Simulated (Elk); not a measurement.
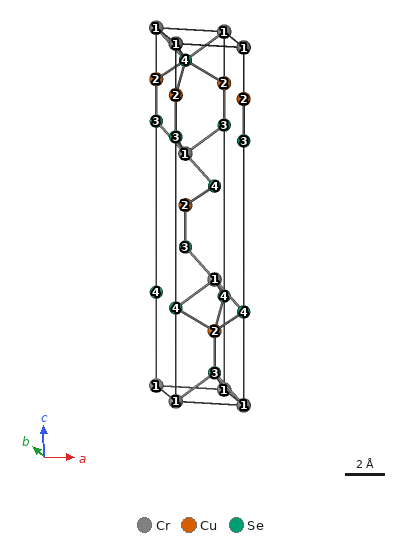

Fig. 1: The structure as given in the input (ball-and-stick view of the cell 3 times as large as that of the calculation, set on its symmetry axes, seen slightly off an axis; atoms are numbered from 1 in the order of the input). Near neighbours in the crystal (not all of them lie inside the picture): Cr has 6 Se at 2.54 Å; Cu has 4 Se at 2.27 to 2.54 Å; Se has 3 Cr at 2.54 Å and 1 Cu at 2.27 Å; Se has 3 Cr at 2.54 Å and 3 Cu at 2.54 Å.

## Run report: CrCuSe2, single-point calculation (part 1 of 2)

The run: single-point calculation of CrCuSe2 (R3m, 4 atoms in the cell). Method and program: DFT, LDA (Perdew-Wang), all-electron APW+lo, Dirac cores, scalar-relativistic bands, spin-polarised (Elk 11.2.3 (patched build)).

The structure derives from an entry of the Crystallography Open Database. It belongs to a series of runs on one base structure; here: magnetic structure factors without spin-orbit coupling, Elk.

## The input (elk.in)
```
tasks
  0
  195
  196

xctype
  3

rgkmax
  7.5

gmaxvr
  14.0

lmaxapw
  9

lmaxo
  7

lmaxi
  2

nrmtscf
  1.5

nempty
  14

epspot
  1e-06

epsengy
  1e-05

maxscl
  160

lradstp
  4

swidth
  0.0018375

hmaxvr
  6.0

reducebf
  0.5

spinpol
  .true.

sppath
  './'

avec
  3.47331661706 2.00532028390 12.20133167806
  -3.47331661706 2.00532028390 12.20133167806
  0.00000000000 -4.01064056761 12.20133167806

atoms
  3
  'Cr.in'
  1
  0.000000000000 0.000000000000 0.000000000000   0.00000 0.00000 -0.50000
  'Cu.in'
  1
  0.144000000000 0.144000000000 0.144000000000   0.00000 0.00000 0.00000
  'Se.in'
  2
  0.261000000000 0.261000000000 0.261000000000   0.00000 0.00000 0.00000
  0.739000000000 0.739000000000 0.739000000000   0.00000 0.00000 0.00000

ngridk
  7 7 7
```

## Species file Cr.in
```
 'Cr'                                       : spsymb
 'chromium'                                 : spname
  -24.0000                                  : spzn
   94783.09202                              : spmass
  0.408248E-06    1.9600    49.5382    500    : rminsp, rmt, rmaxsp, nrmt
  10                                        : nstsp
   1   0   1   2.00000  T                   : nsp, lsp, ksp, occsp, spcore
   2   0   1   2.00000  T
   2   1   1   2.00000  T
   2   1   2   4.00000  T
   3   0   1   2.00000  F
   3   1   1   2.00000  F
   3   1   2   4.00000  F
   3   2   2   3.00000  F
   3   2   3   2.00000  F
   4   0   1   1.00000  F
   1                                        : apword
    0.1500   0  F                           : apwe0, apwdm, apwve
   0                                        : nlx
   6                                        : nlorb
   0   2                                    : lorbl, lorbord
    0.1500   0  F                           : lorbe0, lorbdm, lorbve
    0.1500   1  F
   1   2                                    : lorbl, lorbord
    0.1500   0  F                           : lorbe0, lorbdm, lorbve
    0.1500   1  F
   2   2                                    : lorbl, lorbord
    0.1500   0  F                           : lorbe0, lorbdm, lorbve
    0.1500   1  F
   0   2                                    : lorbl, lorbord
    0.1500   0  F                           : lorbe0, lorbdm, lorbve
   -2.7020   0  T
   1   2                                    : lorbl, lorbord
    0.1500   0  F                           : lorbe0, lorbdm, lorbve
   -1.6530   0  T
   2   2                                    : lorbl, lorbord
    0.1500   0  F                           : lorbe0, lorbdm, lorbve
   -0.1134   0  T
```

## Species file Cu.in
```
 'Cu'                                       : spsymb
 'copper'                                   : spname
  -29.0000                                  : spzn
   115837.2717                              : spmass
  0.371391E-06    1.9600    42.9740    500    : rminsp, rmt, rmaxsp, nrmt
  10                                        : nstsp
   1   0   1   2.00000  T                   : nsp, lsp, ksp, occsp, spcore
   2   0   1   2.00000  T
   2   1   1   2.00000  T
   2   1   2   4.00000  T
   3   0   1   2.00000  T
   3   1   1   2.00000  F
   3   1   2   4.00000  F
   3   2   2   4.00000  F
   3   2   3   6.00000  F
   4   0   1   1.00000  F
   1                                        : apword
    0.1500   0  F                           : apwe0, apwdm, apwve
   0                                        : nlx
   5                                        : nlorb
   0   2                                    : lorbl, lorbord
    0.1500   0  F                           : lorbe0, lorbdm, lorbve
    0.1500   1  F
   1   2                                    : lorbl, lorbord
    0.1500   0  F                           : lorbe0, lorbdm, lorbve
    0.1500   1  F
   2   2                                    : lorbl, lorbord
    0.1500   0  F                           : lorbe0, lorbdm, lorbve
    0.1500   1  F
   1   2                                    : lorbl, lorbord
    0.1500   0  F                           : lorbe0, lorbdm, lorbve
   -2.6152   0  T
   2   2                                    : lorbl, lorbord
    0.1500   0  F                           : lorbe0, lorbdm, lorbve
   -0.1918   0  T
```

## Species file Se.in
```
 'Se'                                       : spsymb
 'selenium'                                 : spname
  -34.0000                                  : spzn
   143935.2749                              : spmass
  0.342997E-06    1.9600    37.1314    500    : rminsp, rmt, rmaxsp, nrmt
  12                                        : nstsp
   1   0   1   2.00000  T                   : nsp, lsp, ksp, occsp, spcore
   2   0   1   2.00000  T
   2   1   1   2.00000  T
   2   1   2   4.00000  T
   3   0   1   2.00000  T
   3   1   1   2.00000  T
   3   1   2   4.00000  T
   3   2   2   4.00000  F
   3   2   3   6.00000  F
   4   0   1   2.00000  F
   4   1   1   2.00000  F
   4   1   2   2.00000  F
   1                                        : apword
    0.1500   0  F                           : apwe0, apwdm, apwve
   0                                        : nlx
   5                                        : nlorb
   0   2                                    : lorbl, lorbord
    0.1500   0  F                           : lorbe0, lorbdm, lorbve
    0.1500   1  F
   1   2                                    : lorbl, lorbord
    0.1500   0  F                           : lorbe0, lorbdm, lorbve
    0.1500   1  F
   2   2                                    : lorbl, lorbord
    0.1500   0  F                           : lorbe0, lorbdm, lorbve
    0.1500   1  F
   2   2                                    : lorbl, lorbord
    0.1500   0  F                           : lorbe0, lorbdm, lorbve
   -1.9444   0  T
   0   2                                    : lorbl, lorbord
    0.1500   0  F                           : lorbe0, lorbdm, lorbve
   -0.6402   0  T
```

Hardware: 2 threads of AMD EPYC (Zen 3), 16 GiB of memory available, shared host.

Run as:
```bash
OMP_NUM_THREADS=2 elk
```

## Standard output
```
┌─────────────────────────────────┐
│ Elk code version 11.2.3 started │
└─────────────────────────────────┘

┌──────────────────┐
│ Current task : 0 │
└──────────────────┘

Warning(gndstate): core states of species 2 leak from the muffin-tin :   0.1908142549E-02

Warning(gndstate): core states of species 3 leak from the muffin-tin :   0.1056334053E-02

┌────────────────────┐
│ Current task : 195 │
└────────────────────┘

Info(sfacrho): density structure factors written to SFACRHO.OUT

 Energy window :   -1100000.000       1100000.000

┌────────────────────┐
│ Current task : 196 │
└────────────────────┘

Info(sfacmag): magnetic structure factors written to SFACMAG_j.OUT
 for magnetic components j =  1
 (this corresponds to the z-component of the magnetisation)

 Energy window :   -1100000.000       1100000.000

┌──────────────────┐
│ Elk code stopped │
└──────────────────┘
```

## INFO.OUT (set-up, first and last loops)
```
┌─────────────────────────┐
│ Elk code version 11.2.3 │
└─────────────────────────┘

All units are atomic (Hartree, Bohr, etc.)

┌─────────────────────────────────────────────────┐
│ Ground-state run starting from atomic densities │
└─────────────────────────────────────────────────┘

Lattice vectors :
   3.473316617       2.005320284       12.20133168
  -3.473316617       2.005320284       12.20133168
   0.000000000      -4.010640568       12.20133168

Reciprocal lattice vectors :
  0.9044936008      0.5222096239      0.1716529931
 -0.9044936008      0.5222096239      0.1716529931
  0.5781116750E-17  -1.044419248      0.1716529931

Unit cell volume      :    509.9018695
Brillouin zone volume :   0.4864665699

Muffin-tin inner radius fraction :   0.1000000000E-01

Nuclei treated as point charges

Species : 1 (Cr)
 parameters loaded from : Cr.in
 name : chromium
 nuclear charge    :   -24.00000000
 electronic charge :    24.00000000
 atomic mass :    94783.09202
 muffin-tin radius :    1.960000000
 number of radial points in muffin-tin :    749
 inner part over the whole radius :   0.9618576524E-02
 number on inner part of muffin-tin    :    529
 approximate nuclear radius :   0.6987106690E-04
 number of mesh points to nuclear radius :    264
 atomic positions (lattice), magnetic fields (Cartesian) :
  1 :   0.00000000  0.00000000  0.00000000    0.00000000  0.00000000 -0.50000000

Species : 2 (Cu)
 parameters loaded from : Cu.in
 name : copper
 nuclear charge    :   -29.00000000
 electronic charge :    29.00000000
 atomic mass :    115837.2717
 muffin-tin radius :    1.960000000
 number of radial points in muffin-tin :    749
 inner part over the whole radius :   0.9354589168E-02
 number on inner part of muffin-tin    :    529
 approximate nuclear radius :   0.7406004541E-04
 number of mesh points to nuclear radius :    269
 atomic positions (lattice), magnetic fields (Cartesian) :
  1 :   0.14400000  0.14400000  0.14400000    0.00000000  0.00000000  0.00000000

Species : 3 (Se)
 parameters loaded from : Se.in
 name : selenium
 nuclear charge    :   -34.00000000
 electronic charge :    34.00000000
 atomic mass :    143935.2749
 muffin-tin radius :    1.960000000
 number of radial points in muffin-tin :    749
 inner part over the whole radius :   0.9952696408E-02
 number on inner part of muffin-tin    :    533
 approximate nuclear radius :   0.7785908700E-04
 number of mesh points to nuclear radius :    274
 atomic positions (lattice), magnetic fields (Cartesian) :
  1 :   0.26100000  0.26100000  0.26100000    0.00000000  0.00000000  0.00000000
  2 :   0.73900000  0.73900000  0.73900000    0.00000000  0.00000000  0.00000000

Total number of atoms per unit cell :    4
Total muffin-tin volume :    126.1585866
 ratio of muffin-tin to unit cell volume :   0.2474173839

Spin treatment :
 spin-polarised
 global magnetic field (Cartesian) :    0.000000000       0.000000000       0.000000000
 collinear magnetisation in z-direction

Number of Bravais lattice symmetries :   12
Number of crystal symmetries         :    6
Crystal has no inversion symmetry
Complex Hermitian eigensolver will be used

k-point grid :      7     7     7
k-point offset :    0.000000000       0.000000000       0.000000000
k-point set is reduced with full crystal symmetry group
Total number of k-points :       84

Muffin-tin radius times maximum |G+k| :    7.500000000
 using average radius
Maximum |G+k| for APW functions       :    3.826530612
Maximum (1/2)|G+k|²                   :    7.321168263
Maximum |G| for potential and density :    14.00000000
Constant for pseudocharge density :    7
 order of it for each species :   14  14  14
 order of it for pair densities of each species (exact exchange by exxq0 0: 15) :   11  11  11
Radial integration step length :    4

G-vector grid sizes :     60    60    60
Number of G-vectors :    23641

Maximum angular momentum used for
 APW functions            :    9
 outer part of muffin-tin :    7
 inner part of muffin-tin :    2

Total nuclear charge    :   -121.0000000
Total core charge       :    58.00000000
Total valence charge    :    63.00000000
Total excess charge     :    0.000000000
Total electronic charge :    121.0000000

Effective Wigner radius, rₛ :    1.002007275

Number of empty states         :     56
Total number of valence states :    176
Total number of core states    :     58

Third-order local-orbitals added for an l without core states : T
Total number of local-orbitals :     85

Exchange-correlation functional :      3     0     0
 Perdew-Wang/Ceperley-Alder, Phys. Rev. B 45, 13244 (1992)
 gradient requirement :    0
 local density approximation (LDA)

Smearing type :    3
 Fermi-Dirac
Smearing width :   0.1837500000E-02
Effective electronic temperature (K) :    580.2366081

Mixing type :    3
 Broyden mixing, J. Phys. A: Math. Gen. 17, L317 (1984)

Kohn-Sham potential initialised from atomic data

┌──────────────────────────────┐
│ Self-consistent loop started │
└──────────────────────────────┘

┌─────────────────┐
│ Loop number : 1 │
└─────────────────┘
```

Time and hardware: the Elk run behind this (4 atoms in its input) needed 5.3 min on 2 threads of AMD EPYC 7R13 (Zen 3). The machine was shared with other jobs, which can slow a run.
